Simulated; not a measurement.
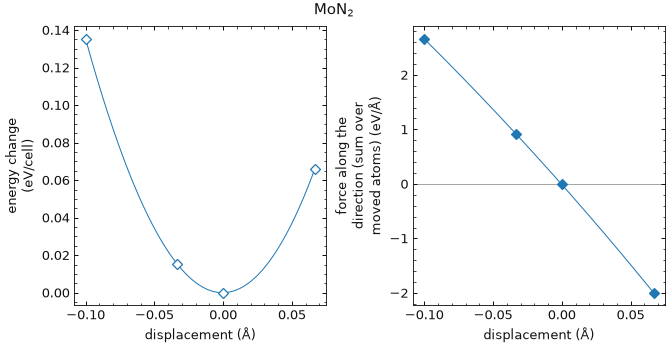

The plot gives the computed energy change and force along the direction (sum over moved atoms) against displacement for MoN₂, space group P4/mbm (No. 127).

Structure:
```yaml
crystal:
  lattice:
    - [4.28665, 0.00000, 0.00000]
    - [0.00000, 4.28665, 0.00000]
    - [0.00000, 0.00000, 2.72843]
  atoms:
    - { symbol: Mo, position: [0.50000, 0.50000, 0.00000] }
    - { symbol: Mo, position: [0.00000, 0.00000, 0.00000] }
    - { symbol: N, position: [0.88730, 0.38730, 0.50000] }
    - { symbol: N, position: [0.11270, 0.61270, 0.50000] }
    - { symbol: N, position: [0.38730, 0.11270, 0.50000] }
    - { symbol: N, position: [0.61270, 0.88730, 0.50000] }
```

Computed with an electronic-structure code: one atom of a crystal moved along a line, all else fixed, by plane-wave density functional theory with PAW datasets, free energies less that of the undisturbed cell; scalar-relativistic. Level: PBEsol, no spin polarisation.

```json
{"setting": "wave cutoff", "value": "420 eV"}
{"setting": "k mesh", "value": "12×12×18"}
{"setting": "occupations", "value": "Gaussian"}
{"setting": "smearing width", "value": "0.15 eV"}
{"setting": "k shift", "value": "(0, 0, 0) (mesh steps)"}
{"setting": "start", "value": "relaxed"}
{"setting": "moved atom", "value": "3"}
{"setting": "direction", "value": "(0, 1, 0) (Cartesian unit vector)"}
```

> Does the undistorted structure sit at the bottom of the curve?

Yes: the energy rises on both sides of the starting structure, which is therefore a minimum along this path.

> How does the force along the direction (sum over moved atoms) vary with displacement?

It falls from 2.66 eV/Å at displacement −0.1000 Å to −2.00 eV/Å at 0.0667 Å, and changes sign near 0.000 Å.

Cost: 4 of the runs behind this (PBEsol single point; inputs of 6 atoms) needed 30 s to 2.5 min of wall time each, on one thread of Arm Neoverse V1. Launch command: `dft run input.yaml --threads 1 --pin off --max-ram 2560MiB --backend cpu --events-out ev --progress --plain --runs-dir out`. The hosts were shared, so the times are rough. The program was a development build.
